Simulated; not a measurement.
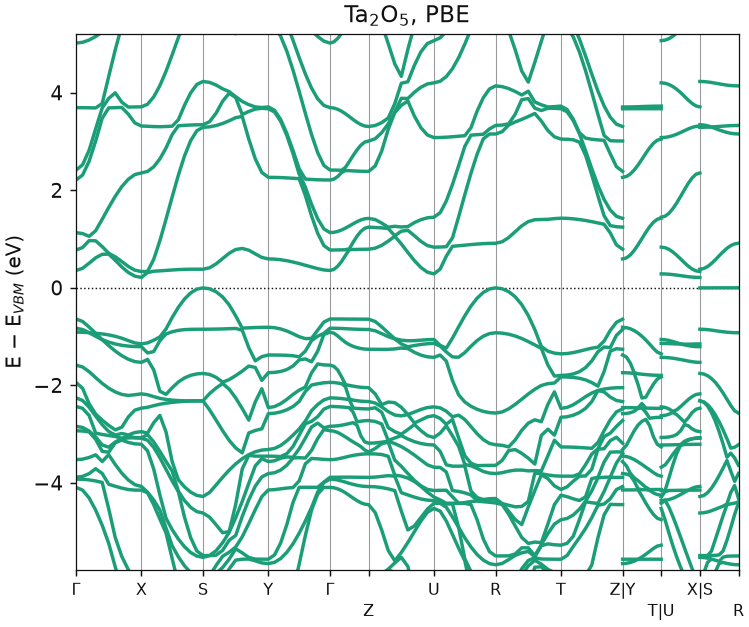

Band structure. Energies are counted from the top of the valence band.

### What lattice type does the k path imply?

A primitive orthorhombic lattice: the path Γ–X–S–Y–Γ–Z–U–R–T–Z|Y–T|U–X|S–R runs through the special points of its Brillouin zone.

System: Ta2O5, space group Pmmm, 7 atoms in the cell.

```cif
data_structure
_symmetry_space_group_name_H-M 'P 1'
_symmetry_Int_Tables_number 1
_cell_length_a 3.6770
_cell_length_b 3.8970
_cell_length_c 6.2170
_cell_angle_alpha 90.000
_cell_angle_beta 90.000
_cell_angle_gamma 90.000
_cell_volume 89.09
loop_
_atom_site_label
_atom_site_type_symbol
_atom_site_fract_x
_atom_site_fract_y
_atom_site_fract_z
_atom_site_occupancy
Ta1 Ta 0.00000 0.00000 0.00000 1
Ta2 Ta 0.50000 0.00000 0.50000 1
O1 O 0.00000 0.50000 0.00000 1
O2 O 0.50000 0.00000 0.00000 1
O3 O 0.50000 0.50000 0.50000 1
O4 O 0.00000 0.00000 0.68100 1
O5 O 0.00000 0.00000 0.31900 1
```

Computed with an electronic-structure code: PBE, built-in PAW, no spin polarisation, no spin-orbit coupling, 5×5×4 k mesh, 420 eV cutoff, Fermi-Dirac smearing of 0.05 eV.

### Is there a gap? Give its size, its kind and where the band edges lie.

The material is gapped. The gap along this path is 0.21 eV and indirect, from the valence-band top at R to the conduction-band bottom at X; the smallest direct gap is 0.38 eV, at S. At U the lowest conduction band lies only 0.07 eV higher.

### How many bands meet at the valence-band top?

The top valence level at R is a single band, not degenerate (spin aside).

Spin-orbit coupling is left out, which matters for Ta. LDA, GGA and most meta-GGA functionals understate gaps. The cell is at 9 GPa in this functional. In reduced coordinates of the cell that was run, X is (0.5, 0, 0), S is (0.5, 0.5, 0), Y is (0, 0.5, 0), Z is (0, 0, 0.5), U is (0.5, 0, 0.5), R is (0.5, 0.5, 0.5) and T is (0, 0.5, 0.5).

Time and hardware: the PBE band structure behind this (7 atoms in its input) took 6.2 s of wall time on 4 threads of Arm Neoverse V1, with a peak memory of 0.53 GiB. The command was `dft run input.yaml --threads 4 --pin off --max-ram 11264MiB --backend cpu --events-out ev --progress --plain --runs-dir out`. The host was shared, and the program was a development build.
